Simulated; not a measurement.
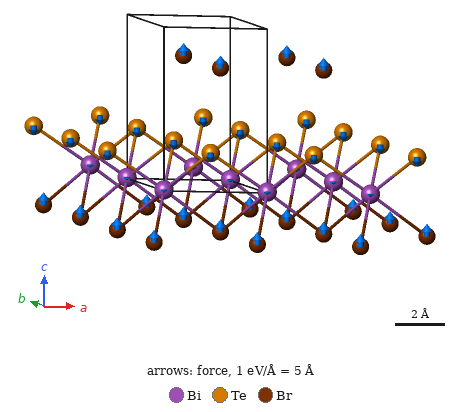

Starting geometry of crystalline BiTeBr (set up in P3m1) with the computed forces as blue arrows. The picture is a ball-and-stick view of the cell of the calculation, repeated 2 × 2 × 1 with one cell outlined, seen slightly off an axis.

The calculation used an electronic-structure code, DFT PBEsol, scalar-relativistic, plane waves, PAW. Set-up: plane-wave cutoff 420 eV; k-point mesh 6 × 6 × 4; occupations gaussian; smearing width 0.02 eV; no spin polarisation; cell and atoms relaxed; force threshold 0.005 eV/Å; at most 80 steps.

What follows when this structure is relaxed?

Answer. It isn't relaxed: the largest force vector, on the Br atom, is 0.10 eV/Å. Measured relative to the changing cell, the final displacements run against the starting forces (cosine between the two patterns −0.97). The largest moves relative to the cell, 0.069 Å, are those of Te and Br atoms. Largest moves by element: Te 0.069 Å, Br 0.068 Å, Bi 0.001 Å. The drawn cell changes as follows: a = b 4.310 → 4.265 Å (−1.0 %), c 6.808 → 6.546 Å (−3.8 %); the volume changes by −5.8 %. Among the contacts that change: Bi–Br 3.107 → 3.083 Å, Bi–Te 3.033 → 3.014 Å. The space group stays P3m1 (No. 156). Over 4 accepted moves (5 points after the start) the energy falls by 16.5 meV per cell of the calculation. Largest force component: 0.1 eV/Å at the start, 0.0027 eV/Å at the end. Pressure: −1.07 GPa at the start and −0.01 GPa at the end. At 1 point the geometry stayed and the basis and grid were re-selected for the new cell (energy shift of 0.9 meV per cell of the calculation at most each time).

A run of the PBEsol cell relaxation behind this (3 atoms in its input) took 33 s (wall time) on one thread of Intel Xeon Platinum 8488C (Sapphire Rapids), with a peak memory of 0.39 GiB. The command was `dft run input.yaml --threads 1 --pin off --max-ram 4096MiB --backend cpu --events-out ev --progress --plain --runs-dir out`. The host was shared, so the time is rough. The program was a development build.
